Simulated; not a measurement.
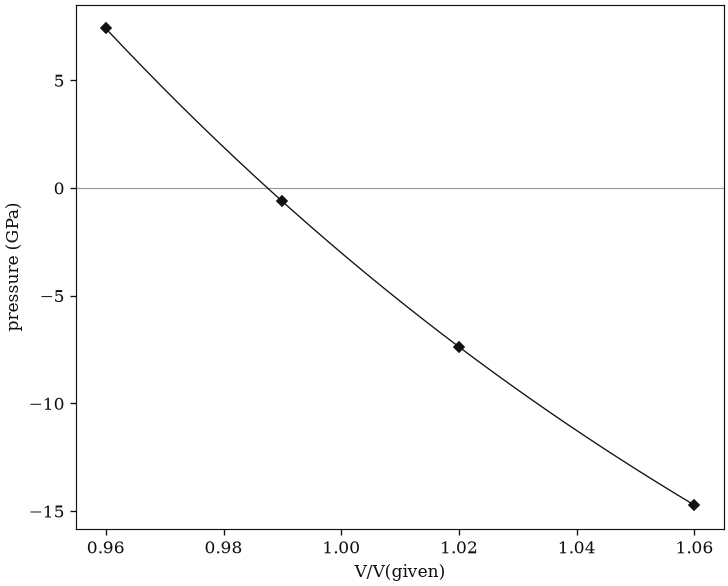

The plot gives the computed pressure against V/V(given) for HfRh₃, space group Pm-3m (No. 221).

Structure:
```xyz
4
Lattice="3.9110 0.0000 0.0000 0.0000 3.9110 0.0000 0.0000 0.0000 3.9110" Properties=species:S:1:pos:R:3 pbc="T T T"
Hf    0.0000    0.0000    0.0000
Rh    0.0000    1.9555    1.9555
Rh    1.9555    0.0000    1.9555
Rh    1.9555    1.9555    0.0000
```

How it was computed, with an electronic-structure code: periodic Kohn-Sham DFT of a crystal at fixed atoms, scaled to the stated factor times the given cell; pressure positive in compression. Level: PBEsol.

- method: frozen-core PAW
- relativity: scalar
- k mesh: 9×9×9
- occupations: Fermi–Dirac
- smearing width: 0.05 eV
- wave cutoff: 420 eV
- PAW set: soft_2

V(given) is 14.96 Å³/atom.

From this curve and the settings, what does the calculation give for the largest field gradient Vzz at the same points?

The largest field gradient Vzz rises from −4.202 1e21 V/m² at V/V(given) 0.96 to −2.783 1e21 V/m² at 1.06.

| V/V(given) | largest field gradient Vzz (1e21 V/m²) |
| --- | --- |
| 0.96 | −4.202 |
| 0.99 | −3.731 |
| 1.02 | −3.303 |
| 1.06 | −2.783 |

Keep in mind: PAW files made with PBE; field gradient without spin-orbit coupling on heavy atoms; no gap: field gradients move with the k mesh; no spin-orbit coupling on heavy atoms.

Time and hardware: 4 timed runs behind this (inputs of 4 atoms) took 7.2 to 9.4 s of wall time each, on one thread of Arm Neoverse V2. Launch command: `dft run input.yaml --threads 1 --pin off --max-ram 4096MiB --backend cpu --events-out ev --progress --plain --runs-dir out`. The hosts were shared with other jobs. The program was a development build.
